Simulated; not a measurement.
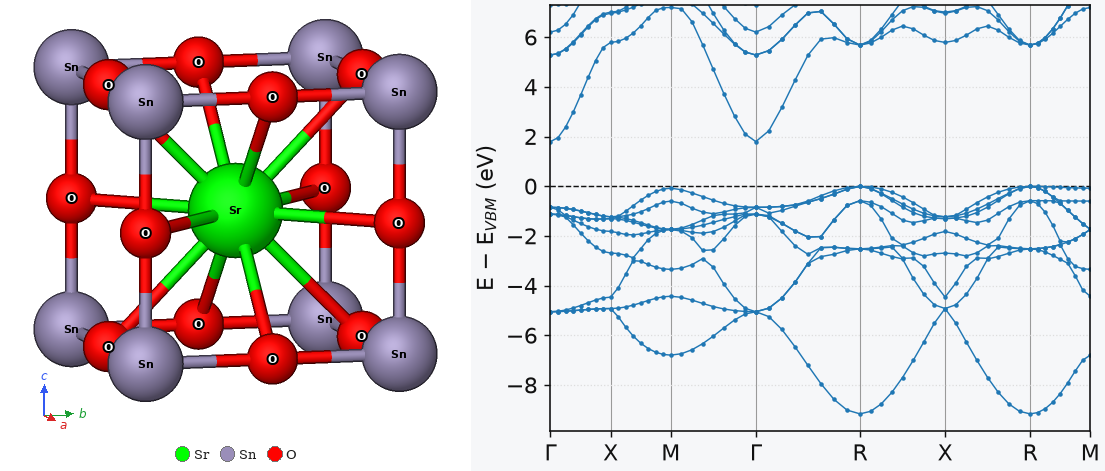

Band structure, beside the structure. Energies are counted from the top of the valence band. The path runs straight from each named point to the next.

The material is SrSnO$_{3}$, space group Pm-3m (No. 221), 5 atoms in the cell; a = 4.03 Å, b = 4.03 Å, c = 4.03 Å, α = 90.00°, β = 90.00°, γ = 90.00°.

Method: DFT, PBE, PAW with the program's default frozen-core files, scalar-relativistic, no spin polarisation, 6×6×6 k mesh, Fermi-Dirac smearing of 0.01 eV.

> Metal, semiconductor or insulator, and what is the gap?

The material is gapped. The gap along this path is 1.80 eV and indirect, from the valence-band top at R to the conduction-band bottom at Γ; the smallest direct gap is 2.64 eV, at Γ.

> What are the direct gaps at X, R and Γ?

The direct gaps are 7.02 eV at X, 5.68 eV at R and 2.64 eV at Γ.

> How much do the top valence band and the lowest conduction band disperse along the path?

The top valence band spans 1.2 eV and the lowest conduction band 5.4 eV.

The cell is at 10 GPa in this functional.

Time and hardware: the run behind this (5 atoms in its input) took 26 s on 2 threads (processor not recorded). The program was a development build.
